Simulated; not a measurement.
# GeS2: Wannier runs under varied settings

Which of these Wannier inputs for GeS2 end well? Each is run as it stands.

Computed with an electronic-structure code (plane waves, PAW; the settings change from run to run, as each input shows, unless a step's input says otherwise).

2 further runs of the same task are left out: 2 that didn't finish.

## 1. Starting point

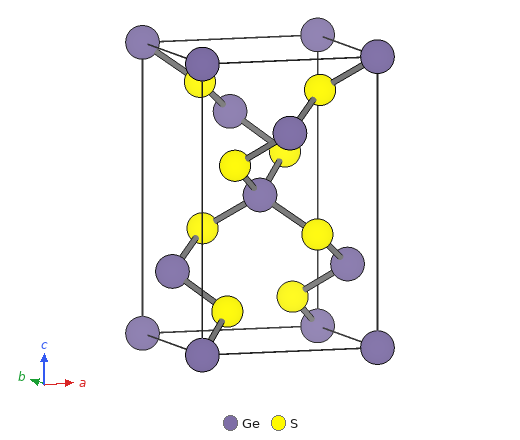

Start, viewed slightly off an axis; germanium purple, sulfur yellow. Atoms on the faces are drawn again on the opposite ones. The cell drawn here is the conventional one.

Coordinates:

```
CELL_PARAMETERS angstrom
-2.84148 2.84148 4.50358
2.84148 -2.84148 4.50358
2.84148 2.84148 -4.50358
ATOMIC_POSITIONS crystal
Ge 0.00000 0.00000 0.00000
Ge 0.75000 0.25000 0.50000
S 0.37500 0.35297 0.47797
S 0.64703 0.12500 0.02203
S 0.87500 0.89703 0.52203
S 0.10297 0.62500 0.97797
```

Cell and atoms come from an earlier r2SCAN relaxation.

## 2. Try 1

Input file input.yaml:

```yaml
crystal:
  lattice:
    - [-2.8414784784, 2.8414784784, 4.5035840219]
    - [2.8414784784, -2.8414784784, 4.5035840219]
    - [2.8414784784, 2.8414784784, -4.5035840219]
  atoms:
    - { symbol: Ge, position: [0.0, 0.0, 0.0] }
    - { symbol: Ge, position: [0.75, 0.25, 0.5] }
    - { symbol: S, position: [0.375, 0.3529674954, 0.4779674954] }
    - { symbol: S, position: [0.6470325046, 0.125, 0.0220325046] }
    - { symbol: S, position: [0.875, 0.8970325046, 0.5220325046] }
    - { symbol: S, position: [0.1029674954, 0.625, 0.9779674954] }
kpoints:
  mp_grid: { grid: [6, 6, 6] }
  band_path:
    path:
      - [[0.0, 0.0, 0.0], [9.52647861214e-18, -9.52647861214e-18, 0.5], [0.25, 0.25, 0.25], [-2.69082023326e-17, 0.5, 2.69082023326e-17], [0.0, 0.0, 0.0], [0.5, 0.5, -0.5], [0.3495204225724, 0.6504795774276, -0.3495204225724]]
      - [[-0.3495204225724, 0.3495204225724, 0.3495204225724], [0.0, 0.0, 0.0]]
      - [[9.52647861214e-18, -9.52647861214e-18, 0.5], [-0.1990408451449, 0.1990408451449, 0.5]]
      - [[0.5, 0.5, -0.1990408451449], [0.5, 0.5, -0.5]]
    npoints: 10
hamiltonian:
  xc: pbe
scf:
  occupations: { method: fixed }
  n_extra_bands: 14
output:
  forces: false
  stress: false
  eigenvalues: true
  wannier:
    kmesh: [4, 4, 4]
    projections: [{ species: Ge, l: f }]
    minimise: true
    write_hr: true
    conv_tol: 1.0e-08
    max_iter: 1000
    disentanglement: { window: [-22.06, 22.56], frozen_window: [-4.06, 8.06] }
```

Command:

```sh
> dft run input.yaml --threads 2 --pin off --max-ram 20275MiB --backend cpu --events-out ev --progress --plain --runs-dir out
```

The log of the run:

```text
Error: inconsistent input (output.wannier.projections): the file of Ge doesn't list 4f, and it can't be added: PBE doesn't bind the shell 4f of the free atom, whose level lies at +1.07 eV. Type an atom or ion with it (hamiltonian.pseudopotentials.projection_atoms), take another file or name another shell
```

It took 0.06 s on 2 threads of AMD EPYC 7R13 (Zen 3), shared host; peak memory 0.17 GiB.

**Diagnosis.** The program refused the input. F orbitals are asked of an element that binds none here. Fix: project on valence shells.

## 3. Try 2

Edit input.yaml of step 2 so:

```diff
@@ -32,7 +32,7 @@
     kmesh: [4, 4, 4]
-    projections: [{ species: Ge, l: f }]
+    projections: [{ species: Ge, l: s, shell: 4 }, { species: S, l: p, shell: 3 }]
     minimise: true
     write_hr: true
-    conv_tol: 1.0e-08
+    conv_tol: 0.001
     max_iter: 1000
-    disentanglement: { window: [-22.06, 22.56], frozen_window: [-4.06, 8.06] }
+    disentanglement: { window: [-6.06, 18.56], frozen_window: [-3.06, 7.36] }
```

Command:

```sh
> dft run input.yaml --threads 2 --pin off --max-ram 20275MiB --backend cpu --events-out ev --progress --plain --runs-dir out
```

The log of the run:

```text
scf.n_extra_bands = 14 over 26 filled bands (N_el = 52.0): the run solves 40 bands
Engine: dft, x86_64-unknown-linux-gnu
Pseudopotentials: kind: paw
Pseudopotential: Ge, paw, valence charge 14, recommended cutoff 420 eV (normal), Ge.paw
Pseudopotential: S, paw, valence charge 6, recommended cutoff 420 eV (normal), S.paw
Functional definition: PBE
  parameter kappa = 0.804
  parameter beta = 0.06672455060314922
  exchange = pbe_x(kappa = kappa, mu = beta*pi^2/3)
  correlation = pbe_c(beta = beta)
Crystal: 6 atoms, lattice volume = 145.448 Å³
Basis set: ecut = 420 eV, 2855 PW (Γ)
Bands: 40, of which v1, the nominal top of the filled ones, is band 26 counted from 1 (25 counted from 0)
Symmetry: 8 space group operations
Space group: I-42d (ITA 122), of the structure as read, at distance tolerance 5.3e-5 Å
k-points: 30 of 216 (time reversal used)
Non-local potential: Ge, projectors of the file, l = 0: 2, l = 1: 2, l = 2: 3, l = 3: 1
Non-local potential: S, projectors of the file, l = 0: 2, l = 1: 2, l = 2: 2
PAW form: soft (Blöchl's): semilocal exchange-correlation on the pseudo side does not see the compensation charge
PAW one-centre angular grid: Ge, 590 points (default); XC on 64 Gauss nodes
PAW one-centre angular grid: S, 110 points (default); XC on 64 Gauss nodes
Initial density: superposition of atomic densities (neutral atoms: chi_scale 0, normalization atom), corrected by the library's trained network
Initial wavefunctions: pseudopotential atomic-orbital guess
Functional: x = pbe(κ = 0.804, μ = 0.2195149727645171), c = pbe(β = 0.06672455060314922)
SCF iter   1: F=—  HF=-12200.074784 eV  |F-HF|=—  |Δ(HF+E_count)|=         —  Δρ=1.11e-3  dr2=1.31e-3  ethr=1.77e-3  ⟨swp⟩=5.0  Hψ=4321  notcnv=0  defer=359
preconditioner: auto → Resta (q_TF=auto, 2.298 Å⁻¹)  ε∞=3.1  [insulator: Δε(μ)=2.622 eV  Ē_g=11.954 eV  n_scr=26 (ndim 8)  ℏωp=17.4 eV  f_vac=0.055  ε∞_Penn≈3.1]
SCF iter   2: F=—  HF=-12200.072933 eV  |F-HF|=—  |Δ(HF+E_count)|=   1.85e-3  Δρ=7.31e-4  dr2=4.61e-4  ethr=2.52e-6  ⟨swp⟩=2.1  Hψ=2282  notcnv=0  defer=360
SCF iter   3: F=—  HF=-12200.073026 eV  |F-HF|=—  |Δ(HF+E_count)|=   9.30e-5  Δρ=2.91e-4  dr2=7.94e-5  ethr=8.86e-7  ⟨swp⟩=2.7  Hψ=1780  notcnv=0  defer=360
SCF iter   4: F=—  HF=-12200.073196 eV  |F-HF|=—  |Δ(HF+E_count)|=   1.70e-4  Δρ=9.65e-5  dr2=8.86e-6  ethr=1.53e-7  ⟨swp⟩=2.0  Hψ=1469  notcnv=0  defer=352
SCF iter   5: F=—  HF=-12200.073197 eV  |F-HF|=—  |Δ(HF+E_count)|=   5.88e-7  Δρ=2.12e-5  dr2=8.38e-7  ethr=1.70e-8  ⟨swp⟩=2.0  Hψ=1767  notcnv=0  defer=358
SCF iter   6: F=-12200.073198 eV  HF=-12200.073198 eV  |F-HF|=8.94e-8  |Δ(HF+E_count)|=   9.24e-7  Δρ=5.48e-6  dr2=4.42e-8  ethr=1.92e-10  ⟨swp⟩=9.1  Hψ=6499  notcnv=0
SCF 1 converged in 6 iterations: F = -12200.073198 eV  dr2 = 4.42e-8
NSCF: frozen V_eff on 94 k-points
NSCF: frozen V_eff on 16 k-points
the Wannier pass solved 16 of the 64 points of its mesh, and has the states at the others by symmetry: states obtained by the crystal's operations at points that were solved too leave a residual of 2.78e-13 eV (read by the count's bands and the next), within 8.33e-6 eV
NSCF: frozen V_eff on 16 k-points
the Wannier pass solved 16 of the 64 points of its mesh, and has the states at the others by symmetry: states obtained by the crystal's operations at points that were solved too leave a residual of 3.59e-13 eV (read by the count's bands and the next), within 8.33e-6 eV
NSCF: frozen V_eff on 16 k-points
the Wannier pass solved 16 of the 64 points of its mesh, and has the states at the others by symmetry: states obtained by the crystal's operations at points that were solved too leave a residual of 5.50e-13 eV (read by the count's bands and the next), within 8.33e-6 eV
SCF converged after 6 iterations
Free energy (F): -12200.073198 eV
Harris-Foulkes:  -12200.073198 eV  (|F-HF|=8.94e-8)
Internal energy: -12200.073198 eV  (E = F + TS)
E sigma→0 (E₀):  -12200.073198 eV
Fermi energy:    3.940058 eV
--- Per-component energies (eV) ---
  E_band       = -449.413051
  E_kinetic    = 647.145534
  E_local      = -6683.958242  (includes V_loc(G=0)·N_el)
  E_nonlocal   = 956.944805
  E_hartree    = 2879.553223
  E_xc         = -537.255222
  E_vxc        = -475.855815  (∫ρ·V_xc dr)
  E_paw        = -6445.379859  (= ΣΔE_a)
  E_vpaw       = -652.800991  (= ΣTr[D̂ρ^β])
  E_aug_tail   = 0.000609  (compensation charges beyond the density's cutoff)
  E_ewald      = -3017.124045
  E_smearing   = -0.000000  (= −TS)
  E_closure    = 0.000000  (closes the sum)
  Σ components = -12200.073198   (vs F -12200.073198, Δ=0.00e0)
--- Band table (eV; the first three rows and the last of 30) ---
  k-point 0: bands = ["-20.4441", "-20.4298", "-20.4298", "-20.4252", "-20.4086", "-20.4086", "-20.3806", "-20.3804", "-20.3734", "-20.3708", "-10.1812", "-7.7881", "-7.7881", "-7.3317", "-5.0324", "-0.9966", "-0.6505", "-0.6505", "0.2701", "0.8503", "2.3844", "2.4280", "2.4280", "3.5945", "3.5945", "3.9401", "6.6568", "7.2749", "7.3528", "9.2743", "9.2743", "9.9876", "11.4636", "11.4636", "11.5064", "12.4866", "12.9610", "13.2420", "13.8763", "14.3493"]
  k-point 1: bands = ["-20.4435", "-20.4317", "-20.4283", "-20.4236", "-20.4100", "-20.4099", "-20.3801", "-20.3793", "-20.3739", "-20.3711", "-10.0506", "-8.0374", "-7.8224", "-7.4082", "-4.7448", "-1.6761", "-0.5086", "0.0165", "0.4856", "0.7525", "2.4435", "2.4586", "2.5907", "3.1917", "3.5155", "3.6840", "7.0046", "7.3240", "7.8168", "9.0713", "9.4087", "10.0038", "10.8830", "10.9941", "12.0673", "12.5489", "12.9802", "12.9805", "13.6004", "14.0777"]
  k-point 2: bands = ["-20.4417", "-20.4351", "-20.4244", "-20.4207", "-20.4135", "-20.4130", "-20.3787", "-20.3768", "-20.3752", "-20.3722", "-9.6835", "-8.5654", "-7.8620", "-7.6109", "-4.0883", "-2.4857", "-0.0862", "0.4101", "0.5865", "1.0931", "1.9056", "2.4929", "3.0267", "3.2001", "3.4800", "3.5230", "6.9684", "7.1353", "8.3020", "8.9872", "9.3376", "9.7709", "10.0683", "11.3450", "11.7777", "12.4301", "12.7893", "13.0848", "13.6972", "13.9503"]
  k-point 29: bands = ["-20.4346", "-20.4346", "-20.4322", "-20.4322", "-20.4059", "-20.4059", "-20.3792", "-20.3792", "-20.3736", "-20.3736", "-9.1449", "-9.1449", "-7.8778", "-7.8778", "-3.0629", "-3.0629", "0.1583", "0.1583", "1.8522", "1.8522", "2.0341", "2.0341", "2.1957", "2.1957", "3.6446", "3.6446", "6.5620", "6.5620", "7.6327", "7.6327", "9.3588", "9.3588", "11.3976", "11.3976", "11.5859", "11.5859", "13.3572", "13.3572", "14.7009", "14.7009"]
Error: a combination of the trial orbitals is all but absent from the optimal subspace at ik = 0: its weight there is 3.1e-15 of the largest combination's or less, which the computation cannot tell from zero, so that the projections give no starting gauge (the trial orbitals are those of output.wannier.projections, and ik = 0 is k-point 1 of the .win and .amn files); move output.wannier.disentanglement.frozen_window, whose bands are always kept in the subspace
```

Wall time 28 s (2 threads of AMD EPYC 7R13 (Zen 3), shared host); peak memory 0.8 GiB.

Diagnosis: It ended in an error. Some combination of the trial orbitals has almost no weight, at one k point, in the states chosen from the window. Fix: choose trial orbitals that match the bands, or move the windows as the message advises.

## 4. How the runs ended

```tsv
try	settings	ended	fault	time
1	PBE, 14 functions, 4×4×4, window -22.06 to 22.56 eV, frozen -4.06 to 8.06 eV	refused	f orbitals are asked of an element that binds none here	0.06 s
2	PBE, 14 functions, 4×4×4, window -6.06 to 18.56 eV, frozen -3.06 to 7.36 eV	stopped by an error	some combination of the trial orbitals has almost no weight, at one k point, in the states chosen from the window	28 s
```

In words: 1 refused, 1 stopped by an error. No run passed without a fault or warning, so no result is quoted.
